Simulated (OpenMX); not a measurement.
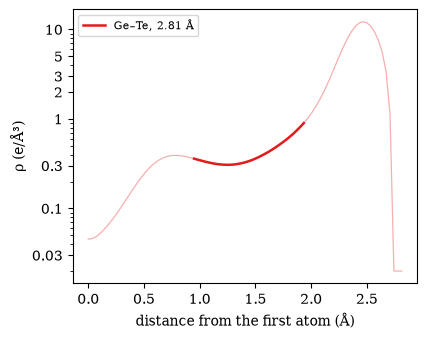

Figure. GeTe. Valence charge density (pseudo) along straight lines between neighbouring atoms. Thin, pale parts lie inside the atomic spheres.

Space group R3m; a structure from a database of computed crystals, not necessarily the ambient phase.

Level of theory: OpenMX 3.8.5, OpenMX Kohn-Sham DFT of a periodic cell, LDA, spin-orbit coupling, OpenMX 2013 LDA set.

In a pseudopotential calculation such maps are meaningful between the atoms, not at the nuclei.

Q: What can be read from the curves?

A: Ge–Te (2.81 Å): ρ at the midpoint is about 0.33 e/Å³.

Cost: the LDA band structure with spin-orbit coupling behind this (2 atoms in its input) needed 4.1 min on one thread of Arm Neoverse V1. Command: `openmx GeTe.dat -nt 1 > GeTe.std`. The host was shared with other jobs.
